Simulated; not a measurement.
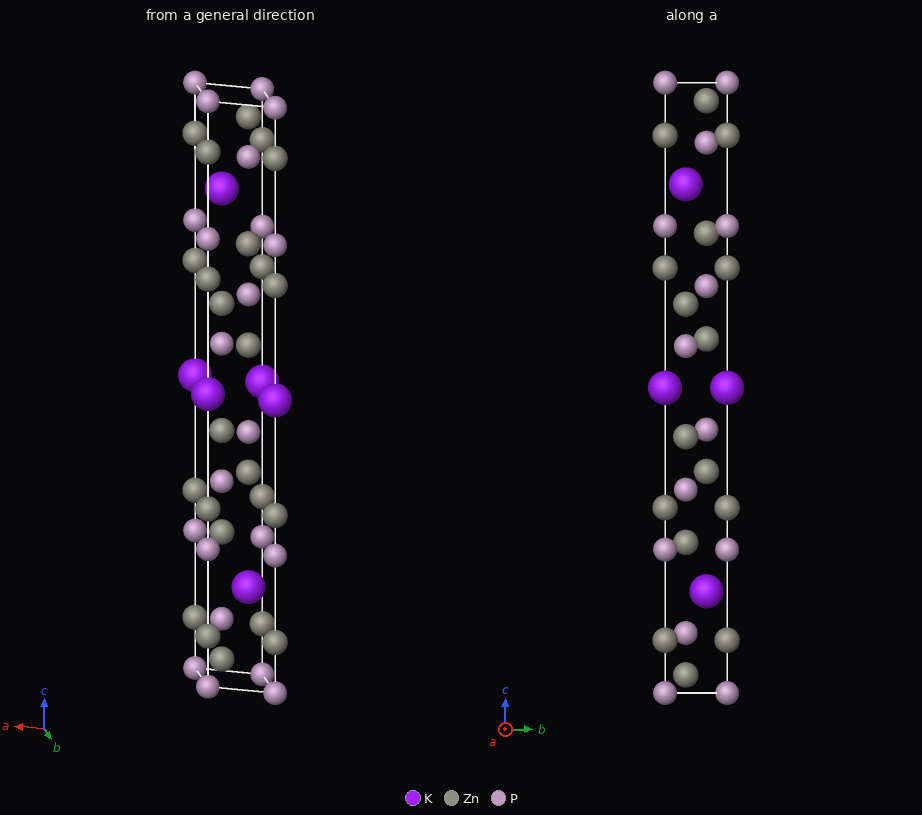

The crystal in a spheres-only representation, seen from a general direction and along the a axis. The frame is the conventional unit cell; atoms at its boundary are shown with their periodic copies.

Q: Read off the composition.

A: KZn$_{4}$P$_{3}$. The cell holds 3 K, 12 Zn, 9 P, counting shared atoms by their share.

Q: To which lattice type does it belong?

A: Rhombohedral (trigonal R) lattice; the crystal system is trigonal.

Starting structure: a measured structure from the Crystallography Open Database. Earlier steps of the study may have refined or changed the cell and positions. The program was used for an electronic-structure calculation on it.

Timing: the PBE0 single point behind this (8 atoms in its input) took 2 min of wall time on one NVIDIA H100 GPU, with 2 threads of AMD EPYC 7R13 (Zen 3). The host was shared, and the program was a development build.
